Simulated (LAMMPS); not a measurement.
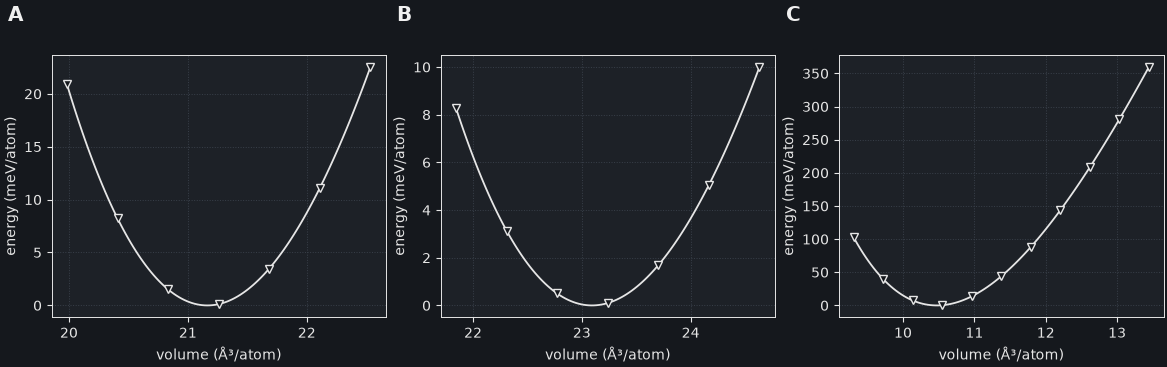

Each panel shows the energy against volume for one of these solids: Mg, P6_3/mmc (No. 194); Si, I4/mmm (No. 139); SiC, P6_3mc (No. 186).

Method: interatomic potential or force field; energies at scaled volumes of the given cell, shape and fractions fixed unless a setting frees them, counted from the fit's minimum, third-order Birch-Murnaghan fit (LAMMPS 22 Jul 2025 update 4).

Q: Match the panels to the solids.

A: A is Si (energy from 0.12 meV/atom to 22.51 meV/atom, V0 21.16 Å³/atom, B0 91.4 GPa); B is Mg (energy from 0.10 meV/atom to 9.99 meV/atom, V0 23.09 Å³/atom, B0 35.3 GPa); C is SiC (energy from 0 meV/atom to 359 meV/atom, V0 10.47 Å³/atom, B0 208 GPa).

For Mg, limits of the calculation: the atomic fractions, and in a volume scan the shape, are frozen while scaling, which makes layered, chain and framework solids too stiff.

For Si, limits of the calculation: the atomic fractions, and in a volume scan the shape, are frozen while scaling, which makes layered, chain and framework solids too stiff.

For SiC, limits of the calculation: the atomic fractions, and in a volume scan the shape, are frozen while scaling, which makes layered, chain and framework solids too stiff.

Time and hardware: 3 timed runs behind this took 0.09 to 0.13 s of wall time each, on one thread of various AMD EPYC, Arm Neoverse and Intel Xeon processors. The hosts were shared with other jobs.
